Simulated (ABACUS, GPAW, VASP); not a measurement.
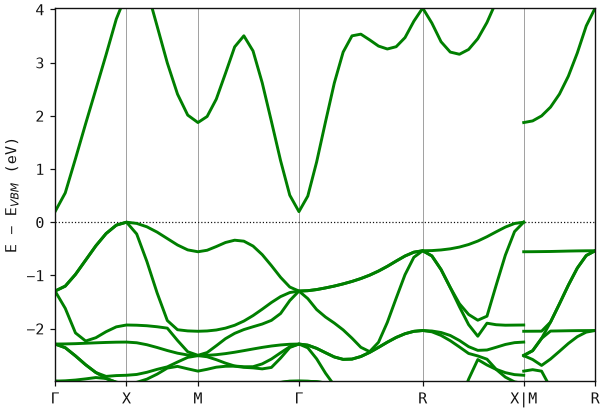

Band structure. Energies are counted from the top of the valence band.

**Which system does the plot belong to?**
A. fcc Ni, space group Fm-3m (No. 225), 1 atom in the primitive cell (cubic a = 3.475 Å); WC
B. BaTiO₃, space group P4mm (No. 99), 5 atoms in the cell (a = 3.997 Å, c = 4.219 Å (tetragonal axes)); PBE
C. CsCl-type AgBr, space group Pm-3m (No. 221), 2 atoms in the cell (cubic a = 3.604 Å); revPBE

C. A semiconductor. The gap along this path is 0.20 eV and indirect, from the valence-band top at X to the conduction-band bottom at Γ; the smallest direct gap is 1.49 eV, at Γ. Two bands meet at the valence-band top at X: it is doubly degenerate (spin aside). The direct gaps are 1.49 eV at Γ and 2.43 eV at M. A simple cubic lattice: the path Γ–X–M–Γ–R–X|M–R runs through the special points of its Brillouin zone.

GPAW 26.7.0; revPBE with D4 dispersion, the program's PAW data sets (release 1.2.1) made for this functional, no spin polarisation, no spin-orbit coupling, 7×7×7 k mesh, 600 eV cutoff, Fermi-Dirac smearing of 0.05 eV.

Spin-orbit coupling is left out, which matters for Br. LDA, GGA and most meta-GGA functionals understate gaps. The usual form of AgBr is rocksalt.

Wall times: revPBE+D4 band structure in GPAW (2 atoms), 37 s on one thread of Arm Neoverse V1. Time covers all that its run computed. The hosts were shared with other jobs, which can slow a run.
